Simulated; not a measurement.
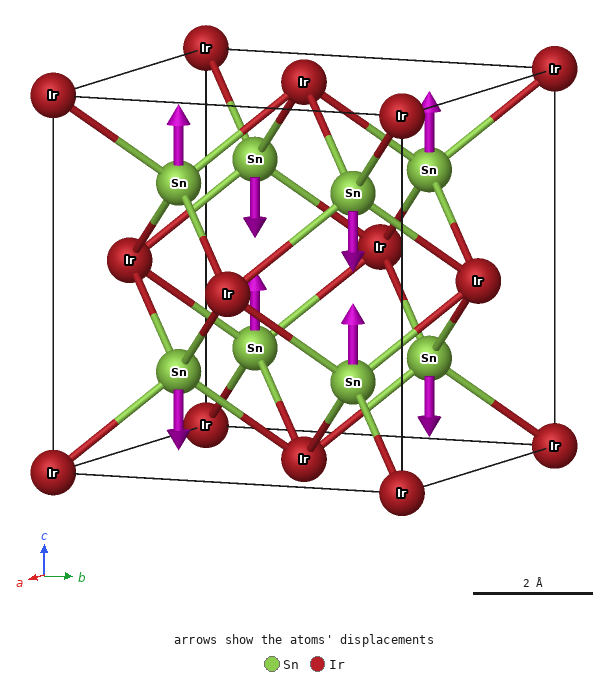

One vibrational mode of crystalline Sn2Ir at the zone centre. Displacements are drawn as purple arrows; their common scale and sign are arbitrary. The picture is a ball-and-stick view of the conventional cell (4 times the calculation's cell), seen slightly off an axis. Lengths and directions refer to the drawn axes.

Level of theory: DFT PBE, scalar-relativistic, plane waves, PAW.

The input:
```yaml
crystal:
  lattice:
    - [0.0, 3.2186768134, 3.2186768134]
    - [3.2186768134, 0.0, 3.2186768134]
    - [3.2186768134, 3.2186768134, 0.0]
  atoms:
    - { symbol: Sn, position: [0.25, 0.25, 0.25] }
    - { symbol: Sn, position: [0.75, 0.75, 0.75] }
    - { symbol: Ir, position: [0.0, 0.0, 0.0] }
basis:
  ecutwfc: 420
kpoints:
  mp_grid: { grid: [12, 12, 12] }
hamiltonian:
  xc: pbe
scf:
  occupations: { method: fermi_dirac, width: 0.15 }
output:
  eigenvalues: true
phonons:
  method: dfpt
  eigenvectors: true
  qmesh: [2, 2, 2]
  temperatures: { t_max: 1000, t_step: 100 }
  qpath:
    path:
      - [[0.0, 0.0, 0.0], [0.5, 0.0, 0.5], [0.625, 0.25, 0.625]]
      - [[0.375, 0.375, 0.75], [0.0, 0.0, 0.0], [0.5, 0.5, 0.5], [0.5, 0.25, 0.75], [0.5, 0.0, 0.5]]
    npoints: 8
```

Run as
```bash
dft run input.yaml --threads 1 --pin off --max-ram 2560MiB --backend cpu --events-out ev --progress --plain --runs-dir out
```

The frequencies depend somewhat on the k-mesh and the smearing.

Question: Give the symmetry, activity and frequency of this mode.

Answer: This is the T₂g mode (triply degenerate; one member of the set is drawn) at 141 cm⁻¹, the highest optical level, Raman-active by symmetry. The Ir atoms stay at rest; all motion is along c; atoms of one kind move against one another, with no net shift of their sublattice.

Time and hardware: the PBE phonon run behind this took 6.9 min on one thread of Intel Xeon 6975P-C (Granite Rapids), with a peak memory of 1.9 GiB. The host was shared with other jobs. The program was a development build.
